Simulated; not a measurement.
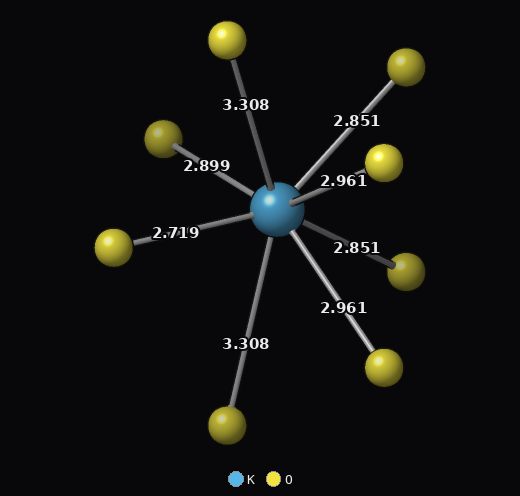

The surroundings of site K2 (at 0.009, 0.500, 0.233) in K2WO4 in space group C2/m, with bond lengths in Å.

Origin of the cell: coordinates from a relaxation with the program, DFT, PAW plane waves, pbe.

```xyz
28
Lattice="12.5483 0.0000 0.0000 0.0000 6.2554 0.0000 -3.3898 0.0000 6.8932" Properties=species:S:1:pos:R:3 pbc="T T T"
O     2.8895    0.0000    2.6510
O    -0.0052    3.1277    4.2422
W     1.4485    0.0000    1.5779
W     1.4358    3.1277    5.3152
O    -0.0877    0.0000    2.5093
O     2.9720    3.1277    4.3838
O     1.5303    1.4665    0.5470
O     1.3540    4.5942    6.3461
O     1.3540    1.6612    6.3461
O     1.5303    4.7889    0.5470
K     3.4701    3.1277    1.7313
K    -0.5858    0.0000    5.1619
K    -0.6795    3.1277    1.6086
K     3.5638    0.0000    5.2846
O     9.1636    3.1277    2.6510
O     6.2690    0.0000    4.2422
W     7.7227    3.1277    1.5779
W     7.7100    0.0000    5.3152
O     6.1864    3.1277    2.5093
O     9.2462    0.0000    4.3838
O     7.8045    4.5942    0.5470
O     7.6282    1.4665    6.3461
O     7.6282    4.7889    6.3461
O     7.8045    1.6612    0.5470
K     9.7442    0.0000    1.7313
K     5.6884    3.1277    5.1619
K     5.5947    0.0000    1.6086
K     9.8380    3.1277    5.2846
```

Bond valence s = exp((R0 − d)/b), R0 fitted to published crystal structures with b = 0.37 Å; R0 in Å: K+–O 2.088.

Calculate the bond-valence sum of K2 from the bonds drawn.

Answer. 1 × 0.182 + 2 × 0.127 + 1 × 0.112 + 2 × 0.094 + 2 × 0.037 = 0.81 v.u., against a formal valence of 1: underbonded (bonds long for this ion) by 0.19.

Further R0 (Å): W6+–O 1.913.

And over the whole structure?

Answer.
```json
{"site": "O1", "x, y, z": "0.334, 0.000, 0.385", "formal valence": "−2", "bond-valence sum": "1.75", "difference": "-0.25"}
{"site": "W1", "x, y, z": "0.177, 0.000, 0.229", "formal valence": "+6", "bond-valence sum": "5.51", "difference": "-0.49"}
{"site": "O2", "x, y, z": "0.091, 0.000, 0.364", "formal valence": "−2", "bond-valence sum": "1.78", "difference": "-0.22"}
{"site": "O3", "x, y, z": "0.143, 0.234, 0.079", "formal valence": "−2", "bond-valence sum": "1.83", "difference": "-0.17"}
{"site": "K1", "x, y, z": "0.344, 0.500, 0.251", "formal valence": "+1", "bond-valence sum": "0.86", "difference": "-0.14"}
{"site": "K2", "x, y, z": "0.009, 0.500, 0.233", "formal valence": "+1", "bond-valence sum": "0.82", "difference": "-0.18"}
```

These sums include all anions within 5 Å. The global instability index (root mean square of the differences over all atoms) is 0.26 v.u.: above 0.2, which by the usual rule of thumb marks a strained structure. Cells relaxed with PBE tend to have slightly long bonds, which lowers the sums.

Time and hardware: the run behind this (14 atoms in its input) took 1.8 min (wall time) on 2 threads (processor not recorded). The command was `dft run input.yaml --threads 2 --pin off --max-ram 3584MiB --backend cpu --events-out ev --progress --plain --runs-dir out`. The program was a development build.
